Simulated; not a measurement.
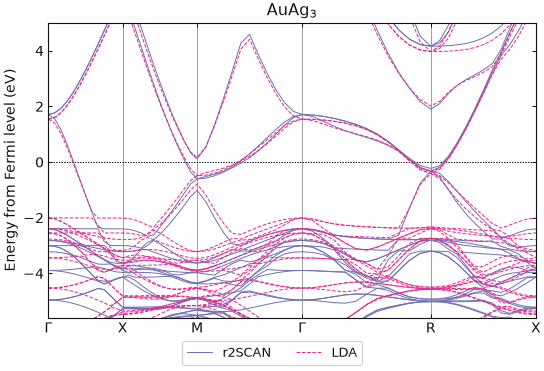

Band structures of AuAg₃, space group Pm-3m (No. 221), 4 atoms in the cell (cubic a = 4.111 Å), by two methods on the same cell. Each is counted from its own Fermi level.

What changes from one method to the other?

Both give a metal. Levels within 1 eV of the Fermi level in either run differ by 0.07 eV on average and by 0.24 eV at most (at M). Filled levels 1 to 5 eV under it lie 0.41 eV higher on average in LDA than in r2SCAN.

Settings. r2SCAN: all-electron LAPW, no spin polarisation, no spin-orbit coupling, 7×7×7 k mesh, Fermi-Dirac smearing of 0.05 eV. LDA: all-electron LAPW, no spin polarisation, no spin-orbit coupling, 7×7×7 k mesh, Fermi-Dirac smearing of 0.05 eV.

The cell is at −0 GPa in r2SCAN and −9 GPa in LDA. Spin-orbit coupling is left out, which matters for Au. The cell comes from a database of computed structures, and whether it is the stable form of this composition wasn't checked.

Wall-clock times with 4 atoms in the input: LDA band structure, 21 s; r2SCAN band structure, 26 s. They ran on 2 threads of Intel Xeon Platinum 8259CL (Skylake/Cascade Lake). This isn't a like-for-like benchmark. The hosts were shared with other jobs. The program was a development build.
